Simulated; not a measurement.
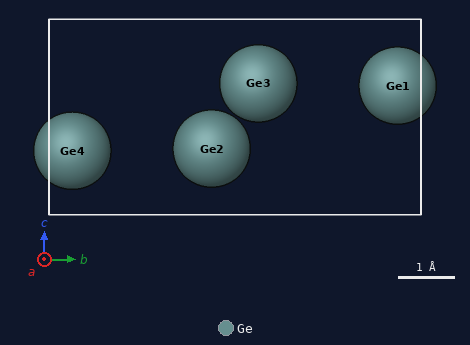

The input geometry of the first run (spheres-only view of the cell of the calculation, set on other vectors, along the a axis; atoms are numbered from 1 in the order of the input).

## Mending a single-point calculation on Ge

System: Ge (4 atoms in the cell).
Method of the first run: DFT, PBE, plane waves, PAW, Ueff = 4 eV on Ge f.

The structure derives from a Materials Project entry. Text and figures count atoms from 1; the logs count them from 0 in places.

## Input file, the first run
```yaml
crystal:
  lattice:
    - [4.0581567077, 0.0, 0.0]
    - [-2.0290783539, 3.5144668014, 0.0]
    - [0.0, 0.0, 6.6925281924]
  atoms:
    - { symbol: Ge, position: [0.6872798752, 0.3484232493, 0.0627911807] }
    - { symbol: Ge, position: [0.3127201248, 0.6515767507, 0.5627911807] }
    - { symbol: Ge, position: [0.6460534582, 0.3182434174, 0.4372088193] }
    - { symbol: Ge, position: [0.3539465418, 0.6817565826, 0.9372088193] }
basis:
  ecutwfc: 420
kpoints:
  mp_grid: { grid: [12, 12, 8] }
hamiltonian:
  xc: pbe
  hubbard: { sites: [{ species: Ge, l: f, u_eff: 4.0 }] }
scf:
  occupations: { method: gaussian, width: 0.15 }
  max_iter: 100
output:
  forces: true
  eigenvalues: true
  stress: true
```

Command:
```bash
dft run input.yaml --threads 2 --pin off --max-ram 5120MiB --backend cpu --events-out ev --progress --plain --runs-dir out
```

Hardware: 2 threads of Intel Xeon @ 2.50GHz (Skylake/Cascade Lake), 189 GiB of memory available, shared host.

## Output (the first run)
```
Error: inconsistent input (hamiltonian.hubbard.sites[].l, hamiltonian.hubbard.sites[].shell): the file of Ge doesn't list 4f, and it can't be added: PBE doesn't bind the shell 4f of the free atom, whose level lies at +1.07 eV. Type an atom or ion with it (hamiltonian.pseudopotentials.projection_atoms), take another file or name another shell
```

**What should be changed in this input?**

This input holds a deliberate fault: a U on a shell that isn't there (`hamiltonian.hubbard`). The program refused the input: “inconsistent input (hamiltonian.hubbard.sites[].l, hamiltonian.hubbard.sites[].shell): the file of Ge doesn't list 4f, and it can't be added: PBE doesn't bind the shell 4f of the free atom, whose level lies at +1.07 eV …”

A run of the same system that converges differs from this input as follows (lines with − go, lines with + come):
```diff
-  hubbard: { sites: [{ species: Ge, l: f, u_eff: 4.0 }] }
-  max_iter: 100
```

## Output, shortened to warnings, some set-up lines, iterations and results (the second run)
```
Basis set: ecut = 420 eV, 1835 PW (Γ), exchange–correlation on 60×60×90 points (8 copies of the dense FFT grid, shifted against one another)
Symmetry: 2 space group operations
k-points: 370 of 1152 (time reversal used)
Initial density: superposition of atomic densities (neutral atoms: chi_scale 0, normalization atom), corrected by the library's trained network
[...]
SCF iter   1: F=—  HF=-17179.858265 eV  |F-HF|=—  |Δ(HF+E_count)|=         —  Δρ=1.26e-3  dr2=2.01e-3  ethr=1.77e-3  ⟨swp⟩=5.4  Hψ=47475  notcnv=0
SCF iter   2: F=—  HF=-17179.856864 eV  |F-HF|=—  |Δ(HF+E_count)|=   1.40e-3  Δρ=1.04e-3  dr2=1.21e-3  ethr=3.60e-6  ⟨swp⟩=2.0  Hψ=22964  notcnv=0
SCF iter   3: F=—  HF=-17179.856661 eV  |F-HF|=—  |Δ(HF+E_count)|=   2.03e-4  Δρ=5.68e-4  dr2=5.23e-4  ethr=2.16e-6  ⟨swp⟩=2.0  Hψ=19483  notcnv=0
SCF iter   4: F=—  HF=-17179.856725 eV  |F-HF|=—  |Δ(HF+E_count)|=   6.46e-5  Δρ=3.51e-4  dr2=5.16e-5  ethr=9.35e-7  ⟨swp⟩=2.7  Hψ=22352  notcnv=0
SCF iter   5: F=—  HF=-17179.856690 eV  |F-HF|=—  |Δ(HF+E_count)|=   3.59e-5  Δρ=6.13e-5  dr2=7.14e-6  ethr=9.22e-8  ⟨swp⟩=2.0  Hψ=22445  notcnv=0
SCF iter   6: F=—  HF=-17179.856688 eV  |F-HF|=—  |Δ(HF+E_count)|=   1.37e-6  Δρ=3.82e-5  dr2=9.35e-7  ethr=1.27e-8  ⟨swp⟩=2.0  Hψ=15055  notcnv=0
SCF iter   7: F=—  HF=-17179.856688 eV  |F-HF|=—  |Δ(HF+E_count)|=   3.02e-7  Δρ=1.76e-5  dr2=2.14e-7  ethr=1.67e-9  ⟨swp⟩=3.0  Hψ=22527  notcnv=0
SCF iter   8: F=-17179.856688 eV  HF=-17179.856688 eV  |F-HF|=2.40e-9  |Δ(HF+E_count)|=   6.92e-9  Δρ=3.42e-6  dr2=1.23e-8  ethr=1.79e-10  ⟨swp⟩=6.9  Hψ=53906  notcnv=0
SCF 1 converged in 8 iterations: F = -17179.856688 eV  dr2 = 1.23e-8
SCF converged after 8 iterations
Free energy (F): -17179.856688 eV
Harris-Foulkes:  -17179.856688 eV  (|F-HF|=2.40e-9)
Internal energy: -17179.855415 eV  (E = F + TS)
E sigma→0 (E₀):  -17179.856052 eV
Entropy (-TS):   -0.001274 eV (-0.318 meV/atom)
Fermi energy:    7.969643 eV
--- Per-component energies (eV) ---
  E_band       = -630.107910
  E_kinetic    = 443.500024
  E_local      = -10043.252239  (includes V_loc(G=0)·N_el)
  E_nonlocal   = 1672.926780
  E_hartree    = 4402.009097
  E_xc         = -301.138633
  E_vxc        = -256.887748  (∫ρ·V_xc dr)
  E_paw        = -8078.769008  (= ΣΔE_a)
  E_vpaw       = -1250.419872  (= ΣTr[D̂ρ^β])
  E_aug_tail   = 0.001133  (compensation charges beyond the density's cutoff)
  E_ewald      = -5275.132569
  E_smearing   = -0.001274  (= −TS)
  E_closure    = 0.000000  (closes the sum)
  Σ components = -17179.856688   (vs F -17179.856688, Δ=0.00e0)
--- Forces (eV/Å), atoms counted from 1 ---
  atom   1  Ge    -0.04385644    -0.04119866     0.02075629
  atom   2  Ge     0.04385644     0.04119866     0.02075629
  atom   3  Ge     0.03855000     0.04120730    -0.02075568
  atom   4  Ge    -0.03855000    -0.04120730    -0.02075568
  max |Σ_I F_I| component: 1.21e-6 eV/Å
--- Stress (GPa, compression-positive) ---
        0.004712      -0.031435       0.000000
       -0.031435       0.004686       0.000000
        0.000000       0.000000      -0.140801
  P = ⅓ Tr σ = -0.0438 GPa (-0.438 kbar)
```

## The two runs side by side

| quantity | the first run | the second run |
| --- | --- | --- |
| outcome | refused | converged |
| free energy per atom (eV) | – | −4294.9642 |
| gap on the mesh (eV) | – | 0.00 |
| pressure (GPa) | – | −0.04 |
| volume per atom (Å³) | – | 23.86 |
| largest force (eV/Å) | – | 0.064 |
| SCF iterations | – | 8 |
| irreducible k-points | – | 370 |
| plane waves at Γ | – | 1835 |
